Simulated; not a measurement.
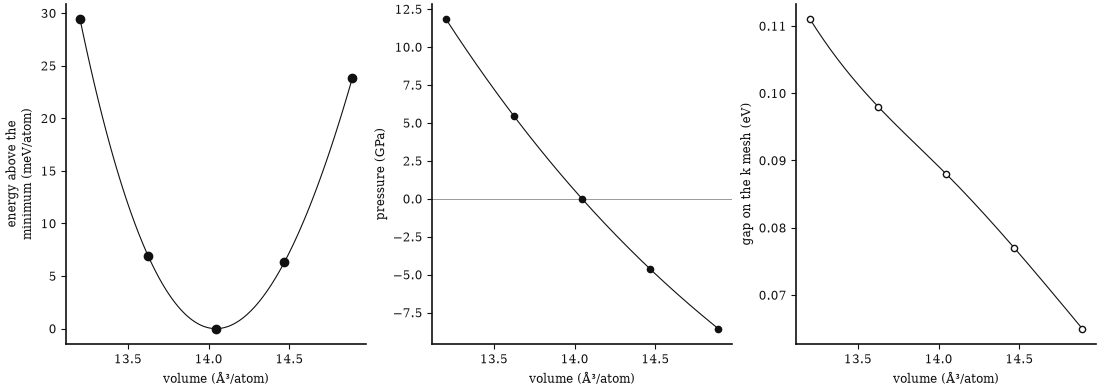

Calculation: third-order Birch-Murnaghan fit to density functional energies at scaled volumes of the given relaxed cell, shape and atoms relaxed at each volume (as far as symmetry leaves them free); energies count from the fitted minimum; plane waves with PAW datasets, Γ-centred k mesh. Level: PBE, no spin polarisation.

wave cutoff 420 eV; k mesh 10×10×10; occupations Gaussian; smearing width 0.01 eV.

Cell as given: a = 5.977 Å, b = 5.013 Å, c = 4.672 Å, α = 76.13°, β = 54.51°, γ = 49.36°; 6 atoms.

Figure. Energy above the minimum, pressure and gap on the k mesh against volume for Al₂Ru, space group Fddd (No. 70).

A third-order Birch–Murnaghan fit gives V0 = 14.04 Å³/atom, B0 = 167 GPa and B′ = 4.4. The energy above the minimum is 29.4 meV/atom at volume 13.203 Å³/atom and 23.8 meV/atom at 14.889 Å³/atom; the lowest computed point is at volume 14.046 Å³/atom (0.0 meV/atom), and no other minimum shows among the points. The pressure falls from 11.83 GPa at volume 13.203 Å³/atom to −8.56 GPa at 14.889 Å³/atom, and changes sign near 14.05 Å³/atom. The gap on the k mesh stays open and runs from 0.111 eV at volume 13.203 Å³/atom to 0.065 eV at 14.889 Å³/atom.

Limits of the calculation: a crossing between the sampled k points may be missed.

Wall times with 6 atoms in the input, where recorded: PBE cell relaxation, 87 s; PBE fixed-volume relaxation (4 runs), 82 to 91 s each. They ran on one thread of Intel Xeon Platinum 8259CL (Skylake/Cascade Lake). This isn't a like-for-like benchmark. The hosts were shared, so the times are rough. The program was a development build.
